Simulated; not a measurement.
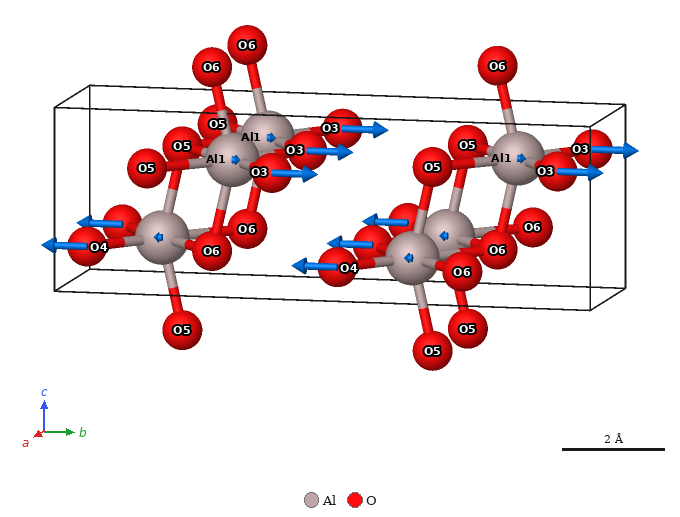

A relaxation of crystalline AlO2 (set up in Cmcm). The starting structure is drawn; blue arrows show the displacements (the part carried along by the change of the cell is left out), 3 times their true length.

The picture is a ball-and-stick view of the conventional cell (2 times the calculation's cell), seen slightly off an axis. Lengths and directions refer to the drawn axes.

The run lets cell and atoms move.

Level of theory: Kohn-Sham DFT of a periodic cell, PBE, built-in PAW.

Input
```yaml
crystal:
  lattice:
    - [1.488162, -5.402833, 0.0]
    - [1.488162, 5.402833, 0.0]
    - [0.0, 0.0, 3.646612]
  atoms:
    - { symbol: Al, position: [0.668133, 0.331867, 0.75] }
    - { symbol: Al, position: [0.331867, 0.668133, 0.25] }
    - { symbol: O, position: [0.061072, 0.938928, 0.75] }
    - { symbol: O, position: [0.938928, 0.061072, 0.25] }
    - { symbol: O, position: [0.294184, 0.705816, 0.75] }
    - { symbol: O, position: [0.705816, 0.294184, 0.25] }
hamiltonian:
  xc: pbe
  pseudopotentials: { kind: paw }
kpoints:
  mp_grid: { grid: [9, 9, 7] }
scf:
  occupations: { method: fermi_dirac, width: 0.05 }
output:
  forces: true
  stress: true
  eigenvalues: true
relax:
  f_tol: 0.01
  max_steps: 40
  cell: { stress_tol: 0.05 }
```

Launched with:
```bash
dft run input.yaml --threads 2 --pin off --max-ram 5632MiB --backend cpu --events-out ev --progress --plain --runs-dir out
```

**What happened in the run?**

The largest moves relative to the cell, 0.31 Å, are those of O atoms. Largest moves by element: O 0.31 Å, Al 0.06 Å. The drawn cell changes as follows: a 2.976 → 2.939 Å (−1.3 %), b 10.806 → 9.981 Å (−7.6 %), c 3.647 → 3.624 Å (−0.6 %); the volume changes by −9.4 %. Near-neighbour distances that change, for instance: Al–O 1.885 → 1.977 Å, Al–O 2.017 → 1.975 Å, Al–O 1.868 → 1.862 Å. Bond angles that change, for instance: Al–O–Al 104.3° → 96.0°, O–Al–O 104.3° → 96.0°, O–Al–O 175.4° → 179.9°. The space group stays Cmcm (No. 63). The energy falls by 118 meV per atom in 10 accepted moves (14 points after the start). Largest force component: 0.7 eV/Å at the start, 0.0018 eV/Å at the end. The pressure goes from −1.16 to 0.00 GPa. The line search rejected the trial step at point 5 of the run, counted from 0. At 3 points the geometry stayed and the basis and grid were re-selected for the new cell (energy shift of 2.5 meV per atom at most each time).

Time and hardware: a run of the PBE cell relaxation behind this (6 atoms in its input) took 51 s of wall time on 2 threads of Arm Neoverse V2, with a peak memory of 0.41 GiB. The host was shared, so the time is rough. The program was a development build.
